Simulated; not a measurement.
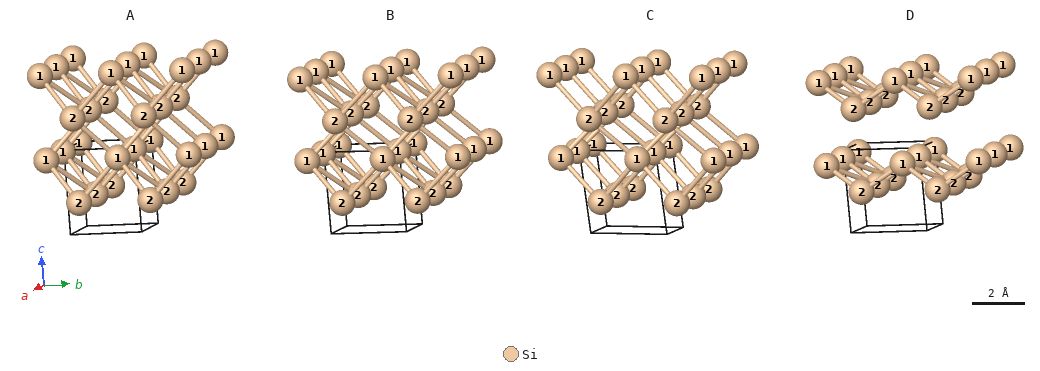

4 geometries from one relaxation of solid Si (set up in P-1), in shuffled order. The picture is a ball-and-stick view of the cell of the calculation, repeated 3 × 2 × 2 with one cell outlined, seen slightly off an axis.

Case: all atoms moved at random, sigma 0.25 Å for each component; relaxed back.

Method: DFT r2SCAN, scalar-relativistic, plane waves, PAW. Settings: plane-wave cutoff 500 eV; k-point mesh 14 × 14 × 14; occupations gaussian; smearing width 0.15 eV; no spin polarisation; cell and atoms relaxed; force threshold 0.01 eV/Å; at most 80 steps.

Order the frames from highest to lowest energy.

Answer. D, A, B, C. They are steps 0, 2, 3, 9, at +666 meV per atom, +64.8 meV per atom, +15.8 meV per atom relative to the last. The largest moves relative to the cell, 0.37 Å, are those of Si1 and Si2. Si1 goes along +c. The drawn cell changes as follows: a 2.629 → 2.669 Å (+1.5 %), b = c 3.624 → 3.635 Å (+0.3 %), α 77.9° → 81.9°, β 68.7° → 68.5°, γ 68.7° → 68.5°; the volume changes by +2.2 %. Near-neighbour distances that change, for instance: Si1–Si2 2.478 → 3.090 Å, Si1–Si2 (another image) 3.011 → 2.483 Å, Si1–Si2 (another image) 2.963 → 2.483 Å, Si1–Si2 (another image) 2.105 → 2.482 Å. New near contacts form: Si1–Si2 (3.01 → 2.48 Å). Bond angles that change, for instance: Si2–Si1–Si2 118.5° → 94.1°. The space group (tolerance 0.01 Å) goes from P-1 (No. 2) to Imma (No. 74). After 8 accepted moves (9 points after the start) the energy has fallen by 666 meV per atom. The largest force component goes from 3 to 0.00078 eV/Å. The pressure goes from 25.40 to −0.03 GPa. At 1 point the geometry stayed and the basis and grid were re-selected for the new cell (energy shift of less than 0.05 meV per atom at most each time). Cost: 8.1 min on 1 thread of Arm Neoverse V2 (shared host), peak memory 0.82 GiB.
